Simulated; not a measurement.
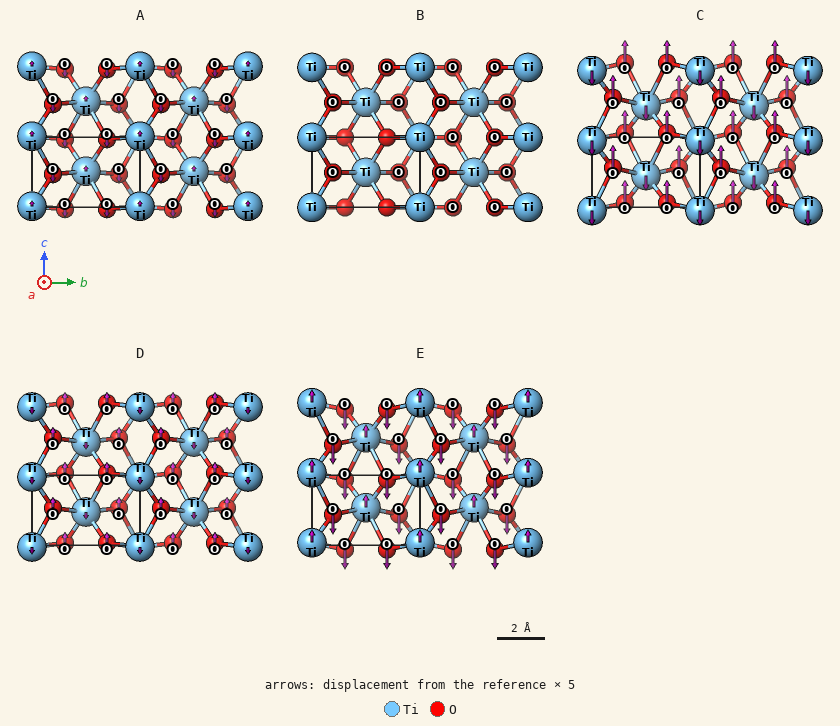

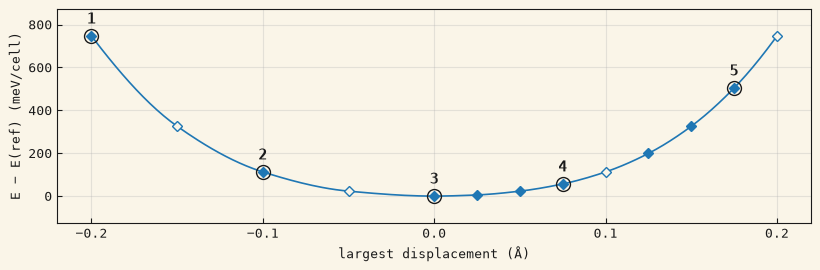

Energy scan for crystalline TiO2 (P4_2/mnm), in which a normal mode at the zone centre is frozen in with the cell fixed, the amplitude being the largest displacement of an atom. The frames are shuffled; the numbered points of the plot belong to them. Hollow markers are points alike by symmetry, not computed again. A ball-and-stick model of the cell of the calculation, repeated 1 × 2 × 2 with one cell outlined, seen along the a axis. Purple arrows: displacements from the reference.

Level of theory: DFT PBE+U, scalar-relativistic, plane waves, PAW. Set-up: plane-wave cutoff 420 eV; k-point mesh 6 × 6 × 10; occupations gaussian; smearing width 0.05 eV; U Ti 4.0 eV; no spin polarisation. Energies (free energies at the smearing named) are counted from the relaxed crystal.

Which frame belongs to which numbered point?

Point 1 is frame C (the amplitude −0.20 Å, 747 meV/cell); 2 is frame D (the amplitude −0.10 Å, 113 meV/cell); 3 is frame B (the amplitude 0.00 Å, 0 meV/cell); 4 is frame A (the amplitude 0.075 Å, 57 meV/cell); 5 is frame E (the amplitude 0.175 Å, 504 meV/cell). The harmonic wavenumber of the mode is 210 cm⁻¹, a stable vibration. Of the computed points the lowest is at the amplitude 0.00 Å, 0 meV/cell. The end points stand at 747 meV/cell (−0.20 Å) and 747 meV/cell (0.20 Å). The well is symmetric. At the highest point the shortest interatomic distance is 1.73 Å, against 1.97 Å in the reference. The distortion takes the space group from P4_2/mnm to P4_2nm.

Wall-clock times, where recorded: PBE+U single point (9 runs, 6 atoms), 12 to 19 s each; PBE+U phonon run, 2.4 min. They ran on 2 threads of Intel Xeon at 2.5 GHz (Skylake/Cascade Lake). Launch command: `dft run input.yaml --threads 2 --pin off --max-ram 5120MiB --backend cpu --events-out ev --progress --plain --runs-dir out`. The times give a sense of scale, and aren't a controlled comparison. The hosts were shared with other jobs. The program was a development build.
